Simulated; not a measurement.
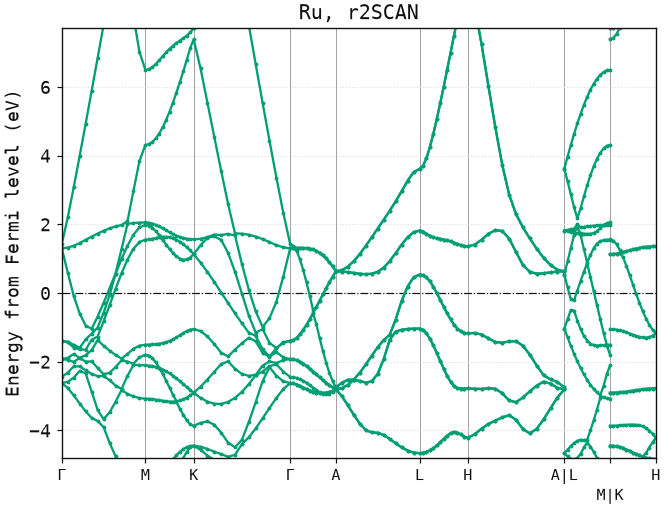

Band structure. Energies are counted from the Fermi level.

Q: What lattice type does the k path imply?

A: A hexagonal (primitive) lattice: the path Γ–M–K–Γ–A–L–H–A|L–M|K–H runs through the special points of its Brillouin zone.

System: hcp Ru, space group P6_3/mmc, 2 atoms in the cell.

```
Ru
1.0
     2.70580    0.00000    0.00000
    -1.35290    2.34329    0.00000
     0.00000    0.00000    4.28190
Ru
2
Direct
  0.66667 0.33333 0.75000
  0.33333 0.66667 0.25000
```

Method: r2SCAN, built-in PAW, no spin polarisation, no spin-orbit coupling, 11×11×6 k mesh, 500 eV cutoff, Fermi-Dirac smearing of 0.05 eV.

Q: Metal, semiconductor or insulator?

A: A metal: 4 bands cross the Fermi level along this path.

Q: On which lines of the path do bands cross the Fermi level?

A: Bands cross the Fermi level on Γ–M, K–Γ, Γ–A, A–L, L–H, L–M and K–H, and not on M–K and H–A.

Q: Which levels at Γ lie nearest to the Fermi level?

A: At Γ the nearest levels lie 1.39 eV below and 1.30 eV above the Fermi level.

The PAW data sets were made with another functional.

Run time: the r2SCAN band structure behind this (2 atoms in its input) took 8.1 s of wall time on 2 threads of Intel Xeon at 2.5 GHz (Skylake/Cascade Lake), with a peak memory of 0.4 GiB. The host was shared with other jobs. The program was a development build.
